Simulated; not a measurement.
**Al (interface cell): density, localisation and related maps**

Input

```
crystal:
  lattice:
    - [2.8577415356, 0.0, 0.0]
    - [-1.4288707678, 2.4748767673, 0.0]
    - [0.0, 0.0, 27.8982805556]
  atoms:
    - { symbol: Al, position: [0.0, 0.0, 0.0] }
    - { symbol: Al, position: [0.3333333333, 0.6666666667, 0.0840138217] }
    - { symbol: Al, position: [0.6666666667, 0.3333333333, 0.1669441194] }
    - { symbol: Al, position: [0.0, 0.0, 0.25] }
    - { symbol: Al, position: [0.3333333333, 0.6666666667, 0.3330558806] }
    - { symbol: Al, position: [0.6666666667, 0.3333333333, 0.4159861783] }
    - { symbol: Al, position: [0.3333333333, 0.6666666667, 0.9159861783] }
    - { symbol: Al, position: [0.6666666667, 0.3333333333, 0.8330558806] }
    - { symbol: Al, position: [0.0, 0.0, 0.75] }
    - { symbol: Al, position: [0.3333333333, 0.6666666667, 0.6669441194] }
    - { symbol: Al, position: [0.6666666667, 0.3333333333, 0.5840138217] }
    - { symbol: Al, position: [0.0, 0.0, 0.5] }
basis:
  ecutwfc: 420
kpoints:
  mp_grid: { grid: [21, 21, 4] }
hamiltonian:
  xc: pbe
scf:
  occupations: { method: gaussian, width: 0.1 }
output:
  forces: true
  stress: true
  eigenvalues: true
  write_density: true
  write_potential: true
  elf: true
  volumetric_format: npy
```

Run with:

```sh
dft run input.yaml --threads 2 --pin off --max-ram 5120MiB --backend cpu --events-out ev --progress --plain --runs-dir out
```

All numbers below come from an electronic-structure code, DFT PBE, scalar-relativistic, plane waves, PAW.

In a PAW calculation such maps are meaningful between the atoms, not at the nuclei.

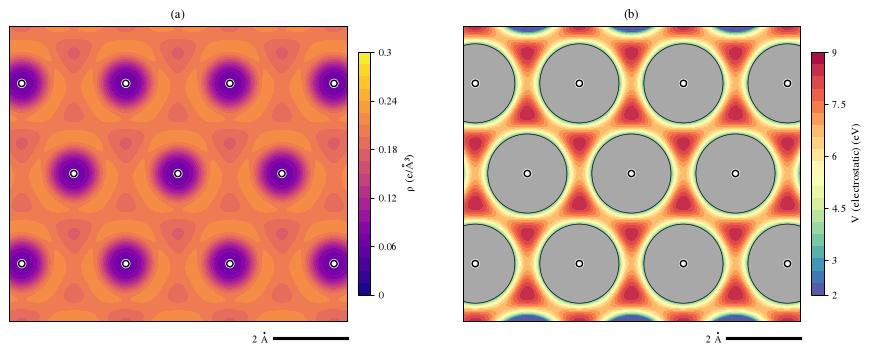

Figure 1. (a) valence electron density; (b) electrostatic potential energy of an electron on the (001) plane of the calculation cell. Circles mark the nuclei in the plane (Al). Grey discs cover the atomic cores in the potential map.

Read the bonding off the picture.

Atoms in the plane: Al.
Al–Al (2.86 Å): ρ at the midpoint is about 0.2 e/Å³.
Between the atoms the lowest density in this plane is 0.18 e/Å³.
Outside the cores the potential energy rises away from the atoms and is highest about 1.6 Å from the nearest atoms; its zero is arbitrary.

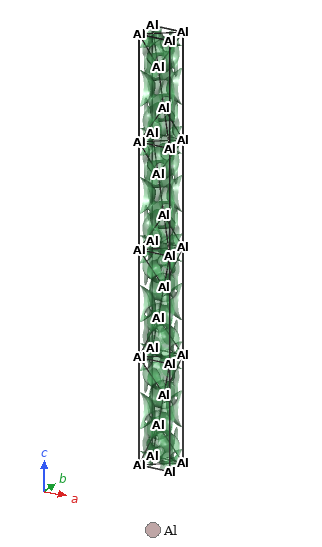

Figure 2. Isosurface of the ELF at 0.55 (green), seen slightly off an axis. Only the valence region is drawn (cores and ρ < 0.01 e/Å³ removed). Sticks mark near contacts.

What do the ELF domains correspond to?

The ELF exceeds this value in one network that runs through the whole crystal, counted in one cell of 12 atoms. Any copies at cell faces, edges or corners count once. There are no localised bonds or lone pairs at this value. Along the contacts the grid gives the following. Al–Al (2.84 Å): the ELF peaks at about 0.65 between the atoms.

Metal or insulator at this level of theory?

It has no gap at the Fermi level in this calculation.

The PBE single point behind this (12 atoms in its input) took 28 s of wall time on 2 threads of Arm Neoverse V1, with a peak memory of 0.84 GiB. The host was shared with other jobs. The program was a development build.
